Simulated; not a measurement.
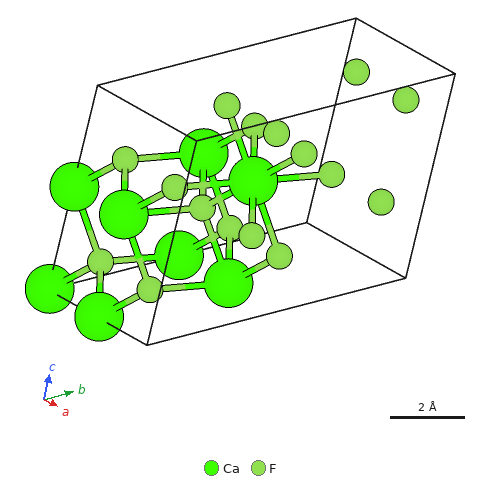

Starting frame of a dynamics run of a 24-atom cell of CaF2 (set up in Fm-3m). The picture is a ball-and-stick view of the reduced simulation cell, seen slightly off an axis. Bonds to atoms that aren't drawn are left out. Lengths and directions refer to the drawn axes.

These are results of an electronic-structure code, DFT PBE, scalar-relativistic, plane waves, PAW, not measurements.

Input
```yaml
crystal:
  lattice:
    - [0.0, 5.2914, 5.2914]
    - [5.2914, 0.0, 5.2914]
    - [5.2914, 5.2914, 0.0]
  atoms:
    - { symbol: Ca, position: [0.0, 0.0, 0.0] }
    - { symbol: F, position: [0.125, 0.125, 0.125] }
    - { symbol: F, position: [0.375, 0.375, 0.375] }
    - { symbol: Ca, position: [0.0, 0.0, 0.5] }
    - { symbol: F, position: [0.125, 0.125, 0.625] }
    - { symbol: F, position: [0.375, 0.375, 0.875] }
    - { symbol: Ca, position: [0.0, 0.5, 0.0] }
    - { symbol: F, position: [0.125, 0.625, 0.125] }
    - { symbol: F, position: [0.375, 0.875, 0.375] }
    - { symbol: Ca, position: [0.0, 0.5, 0.5] }
    - { symbol: F, position: [0.125, 0.625, 0.625] }
    - { symbol: F, position: [0.375, 0.875, 0.875] }
    - { symbol: Ca, position: [0.5, 0.0, 0.0] }
    - { symbol: F, position: [0.625, 0.125, 0.125] }
    - { symbol: F, position: [0.875, 0.375, 0.375] }
    - { symbol: Ca, position: [0.5, 0.0, 0.5] }
    - { symbol: F, position: [0.625, 0.125, 0.625] }
    - { symbol: F, position: [0.875, 0.375, 0.875] }
    - { symbol: Ca, position: [0.5, 0.5, 0.0] }
    - { symbol: F, position: [0.625, 0.625, 0.125] }
    - { symbol: F, position: [0.875, 0.875, 0.375] }
    - { symbol: Ca, position: [0.5, 0.5, 0.5] }
    - { symbol: F, position: [0.625, 0.625, 0.625] }
    - { symbol: F, position: [0.875, 0.875, 0.875] }
basis:
  ecutwfc: 420.0
kpoints:
  mp_grid: { grid: [2, 2, 2] }
hamiltonian:
  xc: pbe
scf:
  occupations: { method: fermi_dirac, width: 0.05 }
  lower_state_search: "off"
md:
  timestep: 2
  n_steps: 200
  ensemble: nvt_nose_hoover
  temperature: 1500.0
  initial_velocities: maxwell_boltzmann
  seed: 826237
  nose_hoover: { tau: 50.0, chain_length: 1 }
```

Run as
```bash
dft run input.yaml --threads 2 --pin off --max-ram 5120MiB --backend cpu --events-out ev --progress --plain --runs-dir out
```

> What does the trajectory do?

The mean temperature in the second half is 1232 K (standard deviation 238 K). The potential energy still changes at the end, so equilibrium isn't shown. The potential energy in the second half lies on average 277 meV per atom above the first frame. In the second half of the run the atoms are, in the root-mean-square, this far from where they began (common drift taken out): F 0.94 Å, Ca 0.44 Å. Against the typical shortest distance between atoms in the first frame, about 2.3 Å these are large excursions, but over 400 fs one can't yet tell strong vibration from the start of diffusion. 3 of the 24 free atoms end more than three quarters of that spacing from the start. The conserved quantity stays between −0.00083 and 1.3 meV per atom of its start. A straight-line fit has a slope that amounts to +0.21 meV per atom over 400 fs (0.1 % of the mean kinetic energy), and the ripple about it is 0.4 % of the kinetic energy's fluctuation. With a drift under 2 % and a ripple under 7 %, the integration is accurate.

Along the run (each row but the first and the last is the mean over the interval that it begins):

```json
{"time (fs)": "0.0", "potential energy (meV/atom)": "0.0", "T (K)": "1500"}
{"time (fs)": "40.0", "potential energy (meV/atom)": "133.0", "T (K)": "909"}
{"time (fs)": "80.0", "potential energy (meV/atom)": "182.7", "T (K)": "1870"}
{"time (fs)": "120.0", "potential energy (meV/atom)": "349.1", "T (K)": "2098"}
{"time (fs)": "160.0", "potential energy (meV/atom)": "357.4", "T (K)": "2513"}
{"time (fs)": "200.0", "potential energy (meV/atom)": "386.6", "T (K)": "1432"}
{"time (fs)": "240.0", "potential energy (meV/atom)": "290.9", "T (K)": "1422"}
{"time (fs)": "280.0", "potential energy (meV/atom)": "237.1", "T (K)": "1208"}
{"time (fs)": "320.0", "potential energy (meV/atom)": "222.8", "T (K)": "1074"}
{"time (fs)": "360.0", "potential energy (meV/atom)": "247.5", "T (K)": "1030"}
{"time (fs)": "400.0", "potential energy (meV/atom)": "265.2", "T (K)": "1144"}
```

The paths of the atoms:

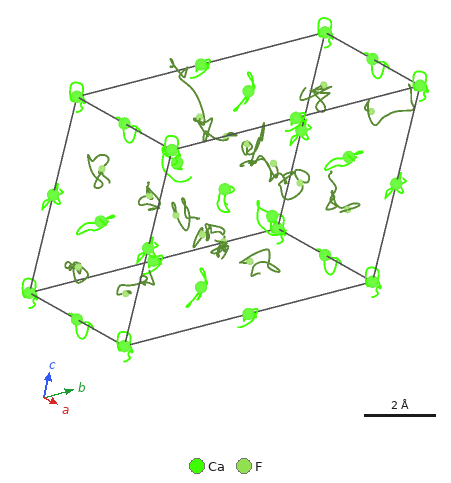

Cost: the PBE dynamics run behind this (24 atoms in its input) took 15 min of wall time on 2 threads of Intel Xeon Platinum 8175M (Skylake/Cascade Lake), with a peak memory of 1 GiB. The host was shared, and the program was a development build.
